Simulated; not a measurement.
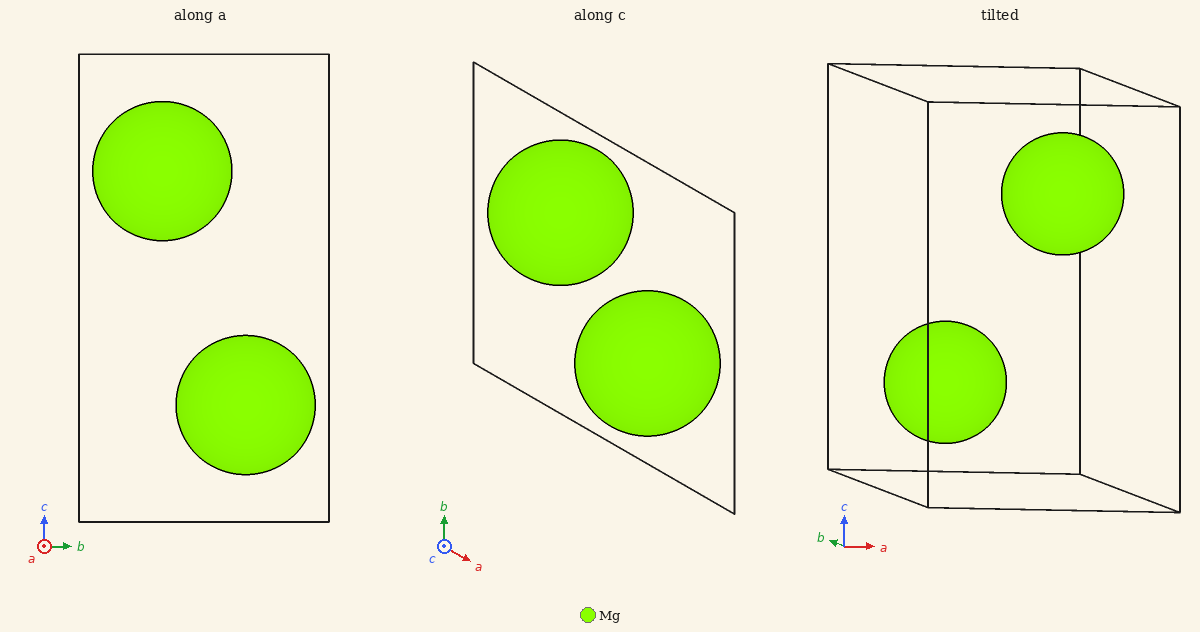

Drawn in the spheres-only manner and seen along the a axis, along the c axis and slightly off an axis. The box is the conventional unit cell; atoms on or close to its faces, edges and corners are drawn wherever they repeat.

Q: How many atoms count towards one cell?

A: 2 (magnesium), counting shared atoms by their share.

Q: What lattice type does the structure have?

A: Primitive hexagonal.

Q: Which space group does it belong to?

A: P6_3/mmc (No. 194), with Mg on 2c.

Q: What is the name of this structure type?

A: Hexagonal close-packed (Mg type).

Starting structure: a structure listed in the Materials Project. Earlier steps of the study may have refined or changed the cell and positions. The program was used for an electronic-structure calculation on it.

The PBEsol single point behind this (2 atoms in its input) needed 1.1 s on one thread (processor not recorded). The program was a development build.
